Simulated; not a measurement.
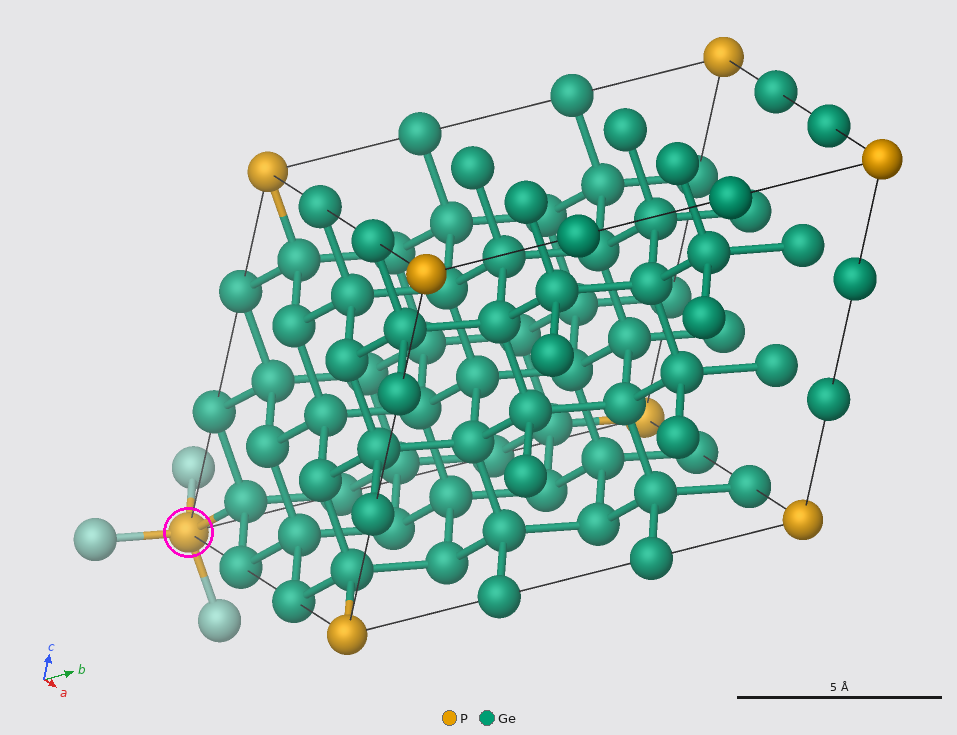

Ball-and-stick representation of a periodic structure, projected slightly off an axis. The edges of the simulation cell are marked. The neighbours of the ringed atom that lie outside the box are added in fainter colours.

The composition is Ge53P.

> In how many dimensions do the bonds extend?

The bonds build a three-dimensional framework.

> One atom is circled. What is it, and what surrounds it?

It is the only phosphorus atom in the cell, bonded to four Ge in a tetrahedral arrangement at about 2.4 Å.

The structure comes from a structure as deposited in the Crystallography Open Database, repeated into a supercell with a point defect put in. The atoms were relaxed in a fixed cell with DFT, PBE, plane-wave PAW, scalar-relativistic, frozen cores.

Time and hardware: the run behind this (54 atoms in its input) needed 2.7 min (wall time) on 4 threads of Intel Xeon Platinum 8488C (Sapphire Rapids), with a peak memory of 5.5 GiB. The host was shared with other jobs. The program was a development build.
